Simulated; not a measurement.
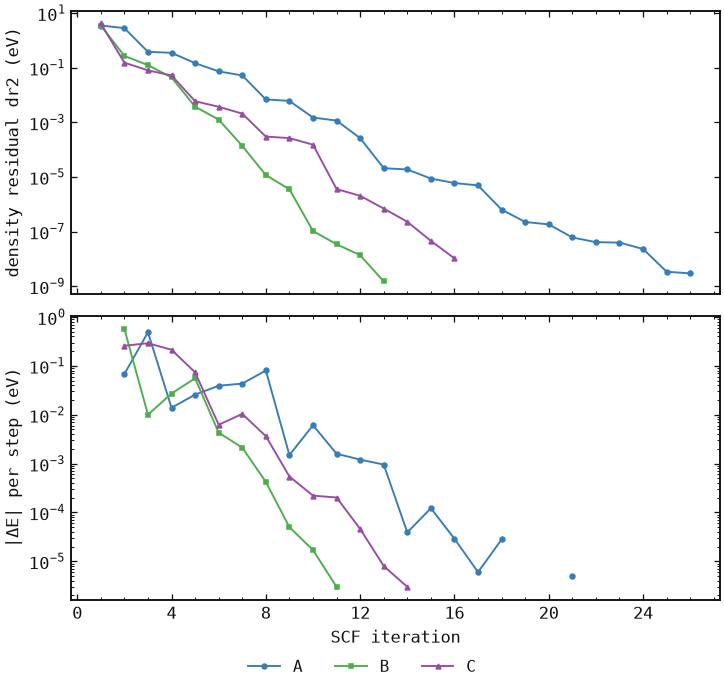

Several SCF runs on one cell, each with SCF settings of its own.
- system: MnS (Fm-3m, 2 atoms in the cell)
- method: DFT, r2SCAN, PAW, plane waves, scalar-relativistic; cutoff 500 eV, 7×7×7 k-mesh, Fermi–Dirac smearing of 0.1 eV, collinear spins
Iteration limit: 50.

A: Anderson, beta 0.02, history 8, no preconditioner
B: Anderson, beta 0.2, history 12, no preconditioner
C: Broyden, beta 0.4, magnetisation mixing 2.0

> Which runs converged, and in how many iterations?

Run B converged in 13 iterations. Run C converged in 16 iterations. Run A converged in 26 iterations.

> Which is quickest by iteration count?

Run B (Anderson, beta 0.2, history 12, no preconditioner), with 13 against 16 for the next.

The converged runs agree in energy within 1 meV per atom.

Run times: 3 timed runs behind this (inputs of 2 atoms) took 3.5 to 5.9 s of wall time each, on 2 threads of Arm Neoverse V2. The hosts were shared, and the program was a development build.
